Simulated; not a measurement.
## Geometry relaxation of SnO₂ (part 3 of 3)

Continued. System: SnO₂ (slab, 18 atoms in the cell). Method: DFT PBEsol, scalar-relativistic, plane waves, PAW, no spin polarisation; cutoff 420 eV, 4×6×1 k-mesh, Gaussian smearing of 0.05 eV. The structure derives from an entry of the Crystallography Open Database. The input holds or restrains some coordinates. It belongs to a series of runs on one base structure; here: upper atoms moved at random (sigma 0.25 Å), then relaxed.

Geometry of the input (Å; fractional positions):
```
6.4241  0.0000  0.0000
0.0000  4.7690  0.0000
0.0000  0.0000  21.6167
O  0.2500  0.1937  0.3470
O  0.7500  0.1937  0.3470
Sn 0.0000  0.0000  0.3897
Sn 0.5000  0.0000  0.3897
O  0.2500  0.8063  0.4324
O  0.7500  0.8063  0.4324
O  0.0000  0.3063  0.4573
O  0.5000  0.3063  0.4573
Sn 0.2550  0.4817  0.4960
Sn 0.7543  0.4992  0.5024
O  0.0009  0.7088  0.5412
O  0.5042  0.7113  0.5387
O  0.2068  0.1744  0.5606
O  0.7489  0.2094  0.5913
Sn -0.0128  -0.0375  0.5851
Sn 0.5037  0.0121  0.6060
O  0.2403  0.9057  0.6626
O  0.7704  0.7976  0.6524
```

**Output, continued**
```
  k-point 13: bands = ["-22.7623", "-22.7623", "-22.7311", "-22.7311", "-22.5896", "-22.5895", "-22.4259", "-22.4258", "-22.3478", "-22.3478", "-22.2986", "-22.2986", "-22.0882", "-22.0882", "-22.0614", "-22.0614", "-22.0352", "-22.0352", "-22.0145", "-22.0145", "-22.0068", "-22.0068", "-21.9708", "-21.9708", "-21.9577", "-21.9577", "-21.9481", "-21.9481", "-21.9030", "-21.9030", "-19.5006", "-19.5005", "-19.3861", "-19.3861", "-18.8153", "-18.8152", "-18.1813", "-18.1813", "-17.4028", "-17.4027", "-17.2428", "-17.2427", "-8.8726", "-8.8726", "-8.4984", "-8.4984", "-8.0653", "-8.0652", "-6.6155", "-6.6154", "-5.9069", "-5.9069", "-5.7300", "-5.7300", "-5.1681", "-5.1681", "-4.9450", "-4.9449", "-4.7452", "-4.7452", "-4.4548", "-4.4548", "-3.8240", "-3.8240", "-3.5684", "-3.5684", "-3.2481", "-3.2481", "-2.9767", "-2.9766", "-2.6359", "-2.6358", "-2.6051", "-2.6050", "-2.4387", "-2.4386", "-2.2032", "-2.2031", "1.2495", "1.2495", "1.9353", "1.9354", "2.8774", "2.8775", "4.7523", "4.7524", "5.0748", "5.0749", "6.0519", "6.0519", "6.1584", "6.1585", "6.5484", "6.5484", "7.2571", "7.2572"]
--- Relaxed structure (8 steps of the walk, 8 accepted, 0 SCFs on fresh bases) ---
  F+E_penalty+E_count = -42423.76983882 eV   max|allowed force component| = 4.145e-3 eV/Å
  atoms:
    - { symbol: O, position: [0.25, 0.1937234956, 0.34695411] }
    - { symbol: O, position: [0.75, 0.1937234956, 0.34695411] }
    - { symbol: Sn, position: [0.0, 0.0, 0.38969244160000005] }
    - { symbol: Sn, position: [0.5, 0.0, 0.38969244160000005] }
    - { symbol: O, position: [0.25, 0.8062765044, 0.4324307732] }
    - { symbol: O, position: [0.75, 0.8062765044, 0.4324307732] }
    - { symbol: O, position: [0.0, 0.3062765044, 0.4572616684] }
    - { symbol: O, position: [0.5, 0.3062765044, 0.4572616684] }
    - { symbol: Sn, position: [0.2500017022964383, 0.4952497282404604, 0.5001141646919952] }
    - { symbol: Sn, position: [0.7500020089547941, 0.4952574522239486, 0.5001126585290235] }
    - { symbol: O, position: [4.398304723334608e-6, 0.7041503118358274, 0.5407659494033193] }
    - { symbol: O, position: [0.5000031368575955, 0.7041498591721944, 0.5407647571759779] }
    - { symbol: O, position: [0.25000304803120743, 0.21960699664040692, 0.5725735947007249] }
    - { symbol: O, position: [0.7500082976469022, 0.219607140934346, 0.5725723747588197] }
    - { symbol: Sn, position: [1.2767331668989107e-5, -0.016601894548829068, 0.6116938418633163] }
    - { symbol: Sn, position: [0.5000102411804471, -0.01660308292137955, 0.6116923876810136] }
    - { symbol: O, position: [0.2500134310735415, 0.8568553744374021, 0.6600127953162815] }
    - { symbol: O, position: [0.7500115839940514, 0.856864206151336, 0.6600131127800608] }
```

**Trajectory as extended XYZ (Å, eV, eV/Å), 8 frames, from step=1 to step=8**
```
18
Lattice="6.4241 0.0000 0.0000 0.0000 4.7690 0.0000 0.0000 0.0000 21.6167" Properties=species:S:1:pos:R:3:forces:R:3 step=1 energy=-42414.84436
O     1.6060    0.9239    7.5000   -0.0056  -1.2038   0.4099
O     4.8181    0.9239    7.5000   -0.0239  -1.2837   0.2965
Sn    0.0000    0.0000    8.4239   -0.1923   1.9859  -1.1490
Sn    3.2121    0.0000    8.4239    0.1768   1.9847  -0.9364
O     1.6060    3.8451    9.3477   -0.1369  -0.8812   0.1197
O     4.8181    3.8451    9.3477    0.2296  -0.9757   0.4703
O     0.0000    1.4606    9.8845   -0.8815  -0.1236   0.0260
O     3.2121    1.4606    9.8845    1.1744  -0.5208   0.0602
Sn    1.6382    2.2974   10.7213   -0.1630   0.7424   0.8154
Sn    4.8456    2.3808   10.8611   -1.0775  -0.6811  -0.1429
O     0.0060    3.3801   11.6994    1.6854 -21.0552 -17.1190
O     3.2391    3.3921   11.6449   -0.5785  -0.6251  -0.5404
O     1.3285    0.8317   12.1188    5.3033   4.3058  -2.4068
O     4.8110    0.9984   12.7825    0.8525   5.3792  -3.8965
Sn   -0.0820   -0.1786   12.6480   -2.6601  15.8539  23.3350
Sn    3.2358    0.0577   13.1000   -4.0532  -4.0889   5.2634
O     1.5437    4.3193   14.3221    1.0873   0.5343  -2.7531
O     4.9490    3.8038   14.1032   -0.7366   0.6527  -1.8525
18
Lattice="6.4241 0.0000 0.0000 0.0000 4.7690 0.0000 0.0000 0.0000 21.6167" Properties=species:S:1:pos:R:3:forces:R:3 step=2 energy=-42421.45936
O     1.6060    0.9239    7.5000    0.0266  -1.2526   0.3112
O     4.8181    0.9239    7.5000   -0.0479  -1.3156   0.2015
Sn    0.0000    0.0000    8.4239   -0.1840   2.1486  -0.5625
Sn    3.2121    0.0000    8.4239    0.1754   2.0257  -0.6110
O     1.6060    3.8451    9.3477   -0.0075  -0.6681  -0.2750
O     4.8181    3.8451    9.3477    0.0477  -0.8741   0.1405
O     0.0000    1.4606    9.8845   -0.8816  -0.3582  -0.3313
O     3.2121    1.4606    9.8845    1.0790  -0.6156  -0.3136
Sn    1.6426    2.3147   10.7188   -0.5927   0.7117   0.9757
Sn    4.8154    2.3641   10.8420   -0.3247  -0.4810   0.5332
O     0.0134    3.3017   11.6469    0.3350  -4.3082  -4.4316
O     3.2211    3.3837   11.6475   -0.4123  -0.2548  -0.2361
O     1.4032    0.8961   12.1179    2.4680   1.4685  -0.8697
O     4.7804    1.0905   12.6919   -0.0561   2.5768  -3.1209
Sn   -0.0516   -0.1470   12.8377   -0.3048   2.6807   8.7186
Sn    3.2151   -0.0103   13.2100   -0.7959  -2.2191   2.2453
O     1.5642    4.3230   14.2675    0.1665   0.0868  -1.2977
O     4.9159    3.8109   14.0723   -0.6912   0.6494  -1.0788
18
Lattice="6.4241 0.0000 0.0000 0.0000 4.7690 0.0000 0.0000 0.0000 21.6167" Properties=species:S:1:pos:R:3:forces:R:3 step=3 energy=-42423.20194
O     1.6060    0.9239    7.5000    0.0193  -1.2849   0.2802
O     4.8181    0.9239    7.5000   -0.0306  -1.3210   0.1879
Sn    0.0000    0.0000    8.4239   -0.1480   2.1734  -0.4266
Sn    3.2121    0.0000    8.4239    0.1418   2.0714  -0.5171
O     1.6060    3.8451    9.3477    0.0301  -0.6917  -0.2543
O     4.8181    3.8451    9.3477   -0.0329  -0.8936   0.1363
O     0.0000    1.4606    9.8845   -0.7342  -0.2061  -0.1314
O     3.2121    1.4606    9.8845    0.6686  -0.3057  -0.0636
Sn    1.6255    2.3367   10.7492   -0.3115   0.3712  -0.0153
Sn    4.8082    2.3619   10.8462   -0.0830  -0.3614  -0.4387
O     0.0071    3.3361   11.6088    0.0564  -0.7668  -0.7599
O     3.2054    3.3750   11.6405   -0.2461   0.2365   0.5637
O     1.4661    0.9071   12.1278    1.1097   0.2186   0.5250
O     4.7669    1.1332   12.5519    0.0399   0.2371  -0.8364
Sn   -0.0217   -0.1419   13.0299    0.0457   1.1620   2.1128
Sn    3.2254   -0.0746   13.2638    0.1821  -0.5329  -0.8580
O     1.5887    4.3074   14.2481   -0.3169  -0.4364   0.4269
O     4.8762    3.8239   14.0609   -0.3907   0.3293   0.0662
18
Lattice="6.4241 0.0000 0.0000 0.0000 4.7690 0.0000 0.0000 0.0000 21.6167" Properties=species:S:1:pos:R:3:forces:R:3 step=4 energy=-42423.65641
O     1.6060    0.9239    7.5000   -0.0041  -1.3138   0.2542
O     4.8181    0.9239    7.5000   -0.0002  -1.3258   0.2041
Sn    0.0000    0.0000    8.4239   -0.0875   2.1637  -0.4579
Sn    3.2121    0.0000    8.4239    0.0841   2.1720  -0.4479
O     1.6060    3.8451    9.3477   -0.0042  -0.7269  -0.1136
O     4.8181    3.8451    9.3477    0.0015  -0.8810   0.1268
O     0.0000    1.4606    9.8845   -0.3240  -0.0522   0.1283
O     3.2121    1.4606    9.8845    0.2755  -0.1321   0.0620
Sn    1.6090    2.3544   10.7787   -0.1488   0.1800   0.0330
Sn    4.8173    2.3618   10.8326   -0.0088  -0.1365  -0.0736
O     0.0009    3.3649   11.6811    0.2098  -0.2989  -0.3103
O     3.2025    3.3406   11.6776   -0.0885   0.2943   0.2942
O     1.5720    0.9966   12.2665    0.4000  -0.2212   0.5045
O     4.7944    1.0989   12.4639    0.1613  -0.0874  -0.2202
Sn    0.0502   -0.0807   13.1789   -0.4298   0.2497   0.3699
Sn    3.2467   -0.1129   13.2467    0.3283   0.1886  -0.5773
O     1.6575    4.2258   14.3306   -0.3397  -0.1801   0.0130
O     4.8868    3.9403   14.1555   -0.0270   0.1069   0.2079
18
Lattice="6.4241 0.0000 0.0000 0.0000 4.7690 0.0000 0.0000 0.0000 21.6167" Properties=species:S:1:pos:R:3:forces:R:3 step=5 energy=-42423.76071
O     1.6060    0.9239    7.5000   -0.0032  -1.3191   0.2292
O     4.8181    0.9239    7.5000    0.0016  -1.3245   0.2315
Sn    0.0000    0.0000    8.4239    0.0097   2.1657  -0.4695
Sn    3.2121    0.0000    8.4239   -0.0116   2.1785  -0.4476
O     1.6060    3.8451    9.3477   -0.0060  -0.8022   0.0017
O     4.8181    3.8451    9.3477    0.0189  -0.7953   0.0091
O     0.0000    1.4606    9.8845   -0.0150  -0.0670   0.1711
O     3.2121    1.4606    9.8845    0.0211  -0.0587   0.1652
Sn    1.6049    2.3587   10.8061    0.1067   0.0267   0.1359
Sn    4.8201    2.3657   10.8089   -0.0511   0.0171   0.0985
O     0.0103    3.3559   11.6916   -0.0837  -0.0121  -0.0953
O     3.2111    3.3599   11.6866    0.0462  -0.0458  -0.1187
O     1.6169    1.0504   12.3866   -0.0708   0.1696  -0.2258
O     4.8176    1.0635   12.3843    0.1075   0.0455  -0.1624
Sn    0.0162   -0.0715   13.2118    0.0507  -0.1064   0.3136
Sn    3.2262   -0.0677   13.2046    0.0004  -0.1404   0.3385
O     1.6309    4.0773   14.2581   -0.1096   0.0804  -0.1169
O     4.8352    4.1027   14.2602   -0.0110  -0.0129  -0.0588
18
Lattice="6.4241 0.0000 0.0000 0.0000 4.7690 0.0000 0.0000 0.0000 21.6167" Properties=species:S:1:pos:R:3:forces:R:3 step=6 energy=-42423.76251
O     1.6060    0.9239    7.5000   -0.0004  -1.3215   0.2291
O     4.8181    0.9239    7.5000    0.0003  -1.3216   0.2287
Sn    0.0000    0.0000    8.4239    0.0002   2.1601  -0.4440
Sn    3.2121    0.0000    8.4239   -0.0003   2.1616  -0.4420
O     1.6060    3.8451    9.3477    0.0001  -0.8254   0.0265
O     4.8181    3.8451    9.3477    0.0011  -0.8273   0.0299
O     0.0000    1.4606    9.8845   -0.0015  -0.0044   0.2006
O     3.2121    1.4606    9.8845    0.0021  -0.0028   0.2019
Sn    1.6058    2.3607   10.8117    0.0110  -0.0009  -0.0506
Sn    4.8184    2.3608   10.8121   -0.0040  -0.0013  -0.0455
O     0.0011    3.3690   11.6824   -0.0113  -0.0992   0.0957
O     3.2119    3.3682   11.6825    0.0075  -0.0969   0.0950
O     1.6069    1.0226   12.3609    0.0013   0.1091   0.0500
O     4.8188    1.0215   12.3611    0.0019   0.1264   0.0331
Sn    0.0019   -0.0822   13.2311   -0.0063  -0.0034  -0.0664
Sn    3.2136   -0.0836   13.2310   -0.0062   0.0032  -0.0611
O     1.6072    4.1028   14.2897    0.0070  -0.0240  -0.0428
O     4.8201    4.1042   14.2900   -0.0019  -0.0315  -0.0386
18
Lattice="6.4241 0.0000 0.0000 0.0000 4.7690 0.0000 0.0000 0.0000 21.6167" Properties=species:S:1:pos:R:3:forces:R:3 step=7 energy=-42423.76969
O     1.6060    0.9239    7.5000    0.0000  -1.3228   0.2288
O     4.8181    0.9239    7.5000    0.0000  -1.3228   0.2287
Sn    0.0000    0.0000    8.4239    0.0003   2.1729  -0.4508
Sn    3.2121    0.0000    8.4239   -0.0003   2.1730  -0.4505
O     1.6060    3.8451    9.3477   -0.0002  -0.8074   0.0153
O     4.8181    3.8451    9.3477    0.0002  -0.8071   0.0153
O     0.0000    1.4606    9.8845   -0.0010  -0.0389   0.1816
O     3.2121    1.4606    9.8845    0.0003  -0.0386   0.1815
Sn    1.6060    2.3623   10.8094    0.0018   0.0181   0.0203
Sn    4.8181    2.3625   10.8094   -0.0010   0.0157   0.0213
O     0.0001    3.3596   11.6879   -0.0006   0.0007  -0.0029
O     3.2120    3.3598   11.6878    0.0006  -0.0004  -0.0029
O     1.6060    1.0502   12.3763    0.0002  -0.0144   0.0153
O     4.8180    1.0503   12.3764    0.0018  -0.0143   0.0141
Sn    0.0003   -0.0773   13.2210   -0.0007  -0.0123  -0.0202
Sn    3.2123   -0.0773   13.2212    0.0008  -0.0125  -0.0233
O     1.6064    4.0846   14.2627   -0.0025   0.0058   0.0141
O     4.8184    4.0846   14.2626    0.0003   0.0054   0.0144
18
Lattice="6.4241 0.0000 0.0000 0.0000 4.7690 0.0000 0.0000 0.0000 21.6167" Properties=species:S:1:pos:R:3:forces:R:3 step=8 energy=-42423.76984
O     1.6060    0.9239    7.5000    0.0000  -1.3231   0.2287
O     4.8181    0.9239    7.5000    0.0000  -1.3230   0.2286
Sn    0.0000    0.0000    8.4239    0.0001   2.1714  -0.4503
Sn    3.2121    0.0000    8.4239   -0.0001   2.1714  -0.4503
O     1.6060    3.8451    9.3477    0.0000  -0.8157   0.0285
O     4.8181    3.8451    9.3477    0.0001  -0.8155   0.0283
O     0.0000    1.4606    9.8845    0.0001  -0.0328   0.1906
O     3.2121    1.4606    9.8845    0.0001  -0.0328   0.1906
Sn    1.6060    2.3618   10.8108   -0.0002   0.0041   0.0031
Sn    4.8181    2.3619   10.8108    0.0001   0.0036   0.0038
O     0.0000    3.3581   11.6896    0.0000  -0.0004   0.0007
O     3.2121    3.3581   11.6895    0.0000  -0.0003   0.0009
O     1.6061    1.0473   12.3771    0.0003  -0.0010   0.0011
O     4.8182    1.0473   12.3771   -0.0002  -0.0009   0.0010
Sn    0.0001   -0.0792   13.2228   -0.0005  -0.0034  -0.0031
Sn    3.2121   -0.0792   13.2228    0.0002  -0.0033  -0.0029
O     1.6061    4.0863   14.2673    0.0000   0.0009   0.0003
O     4.8182    4.0864   14.2673   -0.0001   0.0008   0.0003
```

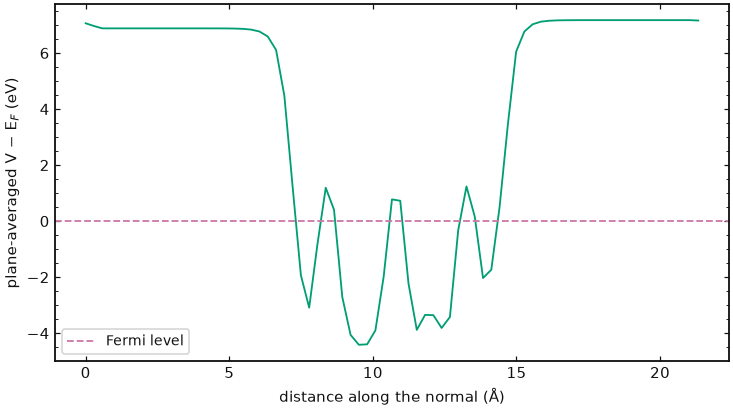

Fig. 1: Plane average of the electrostatic potential energy of an electron across the cell, from the Fermi level. The vacuum level lies 7.17 eV above the Fermi level on the upper side and 6.88 eV on the lower.

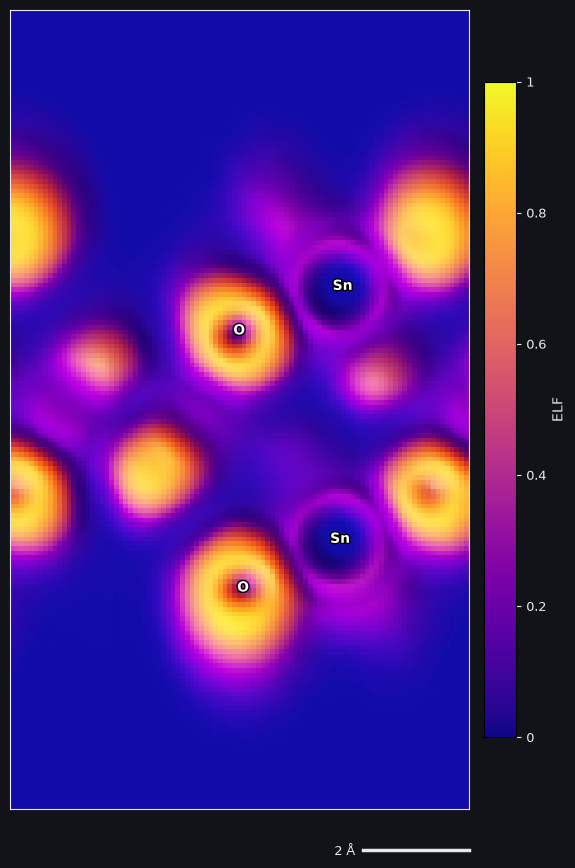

Fig. 2: ELF on the (110) plane of the calculation cell, a cut from vacuum to vacuum. Sn–O (2.07 Å): the ELF is about 0.30 at the midpoint. Sn–O (2.14 Å): the ELF is about 0.25 at the midpoint. The fields are those of the smooth PAW valence density.

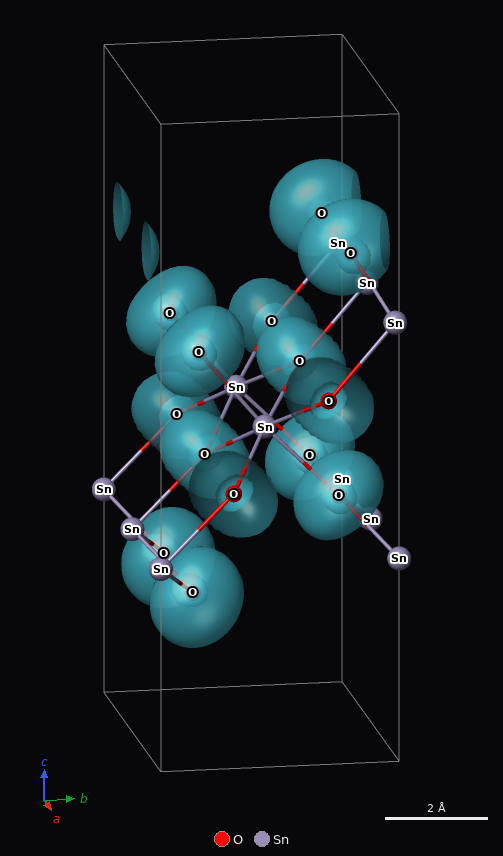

Fig. 3: Isosurface of the electron localisation function at 0.7 (cyan), seen slightly off an axis. Only the valence region is drawn (cores and ρ < 0.01 e/Å³ removed). Sticks mark near contacts. Profiles from the grid: Sn–O (2.01 Å): the ELF is about 0.30 at the midpoint. Sn–O (2.06 Å): the ELF is about 0.25 at the midpoint.

**Key numbers**

```tsv
quantity	value
outcome	converged under the restraints of the input
electrons treated	156
free energy	−42423.7698 eV
vacuum level above the Fermi level, top face	7.17 eV
vacuum level above the Fermi level, bottom face	6.88 eV
Fermi energy	−1.398 eV
gap on the k-point mesh	1.39 eV
final volume	662.26 Å³
vacuum level above the Fermi level (upper face)	7.17 eV
largest force (length of the vector) at the end, held atoms and coordinates included	2.218 eV/Å
wall time	4.4 min (CPU time 17 min)
peak memory	1.9 GiB
```

**Remarks**

Warnings of the run: the exchange-correlation potential is rough where the density is thin.

Hardware used: 4 threads of AMD EPYC 7R43 (Zen 3). The host was shared with other jobs. The program was a development build.
